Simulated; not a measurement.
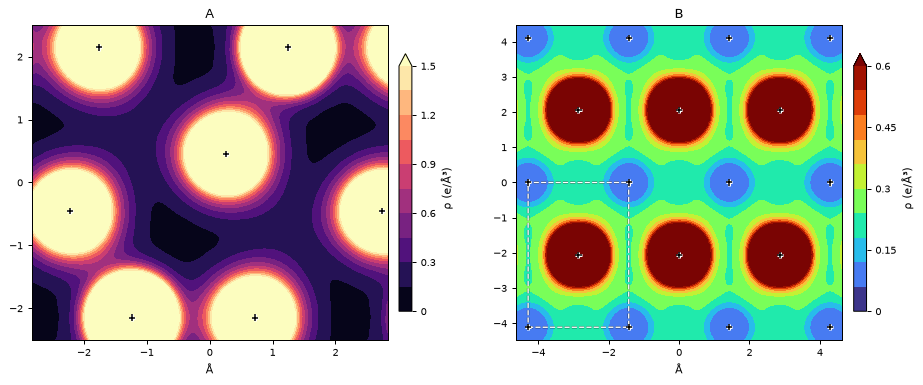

The valence pseudo-density of 2 systems, each on a plane through atoms (crosses mark nuclei in the plane).

The calculation used DFT PBEsol, scalar-relativistic, plane waves, PAW.

System 1: AlNi, the (101̄) plane of the conventional cell. Space group P4/mmm; a structure from a database of computed crystals, not necessarily the ambient phase; changed on purpose from its base cell (strain +0.000 along x and y, +0.030 along z, atoms carried along); computed pressure about −5 GPa in this cell; computed without spin polarisation.

```xyz
2
Lattice="2.0213 -2.0213 0.0000 2.0213 2.0213 0.0000 0.0000 0.0000 2.9555" Properties=species:S:1:pos:R:3 pbc="T T T"
Al    0.0000    0.0000    0.0000
Ni    2.0213    0.0000    1.4777
```

System 2: TiO, the (001) plane of the conventional cell. Space group P-62m; a cell that goes back to a database of computed crystals (as listed there, or changed since), not necessarily the ambient phase; computed without spin polarisation.

```xyz
6
Lattice="4.9584 0.0000 0.0000 -2.4792 4.2941 0.0000 0.0000 0.0000 2.8360" Properties=species:S:1:pos:R:3 pbc="T T T"
Ti    2.4792    1.4314    1.4180
Ti    0.0000    2.8628    1.4180
Ti    0.0000    0.0000    0.0000
O     1.5006    2.5992    0.0000
O     1.9571    0.0000    0.0000
O    -0.9786    1.6949    0.0000
```

Q: Which map belongs to which system?

A: Panel A is system 2, TiO: the plane holds Ti and O. Ti–O (1.96 Å): ρ at the midpoint is about 0.7 e/Å³. Panel B is system 1, AlNi: the plane holds Al and Ni. Al–Ni (2.50 Å): the density is about 0.3 e/Å³ at the midpoint.

Wall-clock times: PBEsol single point (2 atoms), 11 s on 2 threads of Arm Neoverse V2; PBEsol cell relaxation (6 atoms), 3.7 min on one thread of Arm Neoverse V1. Launch command of the longer: `dft run input.yaml --threads 1 --pin off --max-ram 2560MiB --backend cpu --events-out ev --progress --plain --runs-dir out`. This isn't a like-for-like benchmark. The hosts were shared, so the times are rough. The program was a development build.
